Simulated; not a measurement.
Consider AlAs (slab).

```
CELL_PARAMETERS angstrom
8.10007 0.00000 0.00000
-4.05003 7.01487 0.00000
0.00000 0.00000 25.37735
ATOMIC_POSITIONS crystal
As 0.50000 0.00000 0.31524
As 0.50000 0.50000 0.31524
As 0.00000 0.00000 0.31524
As 0.00000 0.50000 0.31524
Al 0.16667 0.83333 0.34782
Al 0.16667 0.33333 0.34782
Al 0.66667 0.83333 0.34782
Al 0.66667 0.33333 0.34782
As 0.73772 0.95722 0.44564
As 0.70993 0.42113 0.46730
As 0.22303 0.96322 0.44408
As 0.23282 0.46706 0.46080
Al 0.40202 0.80367 0.43038
Al 0.40645 0.31972 0.42188
Al 0.88906 0.77504 0.47184
Al 0.90915 0.31182 0.42345
```

Not relaxed (largest force 0.9 eV/Å).

Computed with DFT PBE, scalar-relativistic, plane waves, PAW.

**What will maps of the valence pseudo-density show?**

Al–As (2.40 Å): ρ at the midpoint is about 0.5 e/Å³.

**Metal or insulator at this level of theory?**

It is gapped, with a Kohn–Sham gap of 0.46 eV at the computed k-points (the band edges may lie off the mesh, which would make the gap smaller).

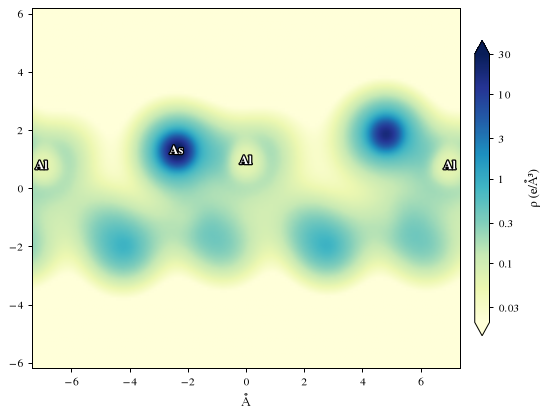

Computed valence pseudo-density on the (110) plane of the calculation cell, a cut from vacuum to vacuum. Atoms just off the plane (As, 0.3 Å away and Al, 0.8 Å away) can leave unmarked features too.

Timing: the PBE single point behind this (16 atoms in its input) took 10 s on 4 threads of Intel Xeon Platinum 8259CL (Skylake/Cascade Lake), with a peak memory of 2.9 GiB. Command: `dft run input.yaml --threads 4 --pin off --max-ram 10240MiB --backend cpu --events-out ev --progress --plain --runs-dir out`. The host was shared with other jobs. The program was a development build.
